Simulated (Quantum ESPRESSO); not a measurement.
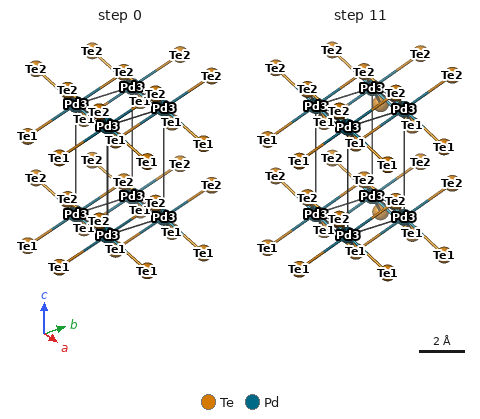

The structure of solid Te₂Pd (set up in P-3m1) before (left) and after (right) a relaxation, at one scale.

Style: ball-and-stick. Shown: the cell of the calculation, slightly off an axis.

The run lets cell and atoms move.

These are results of Kohn-Sham DFT of a periodic cell, PBE with D3(BJ), unnamed-code NC SR PBE (Quantum ESPRESSO 7.5), not measurements.

The input:
```
&CONTROL
  calculation = 'vc-relax'
  prefix = 'pwscf'
  outdir = './tmp'
  pseudo_dir = './pseudo'
  tprnfor = .true.
  tstress = .true.
  disk_io = 'low'
  nstep = 40
  forc_conv_thr = 0.0004
  etot_conv_thr = 1d-05
/
&SYSTEM
  ibrav = 0
  A = 4.0365
  nat = 3
  ntyp = 2
  ecutwfc = 82
  nbnd = 34
  occupations = 'smearing'
  smearing = 'fd'
  degauss = 0.00367493
  vdw_corr = 'grimme-d3'
  dftd3_version = 4
/
&ELECTRONS
  conv_thr = 6d-10
  electron_maxstep = 120
  mixing_beta = 0.5
/
&IONS
  ion_dynamics = 'bfgs'
/
&CELL
  cell_dynamics = 'bfgs'
  press = 0
  press_conv_thr = 0.3
/
ATOMIC_SPECIES
Te   127.6000 Te.upf
Pd   106.4200 Pd.upf
CELL_PARAMETERS alat
   1.0000000000    0.0000000000    0.0000000000
  -0.5000000000    0.8660254038    0.0000000000
   0.0000000000    0.0000000000    1.2699616004
ATOMIC_POSITIONS alat
Te     0.5000000000    0.2886751346    0.9524712003
Te    -0.0000000001    0.5773502692    0.3174904001
Pd     0.0000000000    0.0000000000    0.0000000000
K_POINTS automatic
8 8 5 0 0 0
```

Run as
```bash
OMP_NUM_THREADS=1 pw.x -in pw.in > pw.out
```

What changed between the two?

The largest moves relative to the cell, 0.11 Å, are those of Te1 and Te2. Te2 goes along +c. Pd stays in place. The drawn cell changes as follows: a = b 4.037 → 4.053 Å (+0.4 %), c 5.126 → 5.072 Å (−1.0 %); the volume changes by −0.2 %. Among the contacts that change: Te1–Pd3 2.660 → 2.713 Å. Among the angles between lasting bonds that change: Te1–Pd3–Te2 81.3° → 83.4°, Pd3–Te2–Pd3 98.7° → 96.6°, Te1–Pd3–Te1 98.7° → 96.6°. The space group stays P-3m1 (No. 164). After 11 geometry steps the energy has fallen by 0.102 eV per cell of the calculation. The largest force component goes from 0.97 to 0.0055 eV/Å. Pressure: 3.74 GPa at the start and 0.01 GPa at the end.

Timing: the PBE+D3(BJ) cell relaxation behind this (3 atoms in its input) took 32 min of wall time on one thread of Arm Neoverse V2. The host was shared with other jobs.
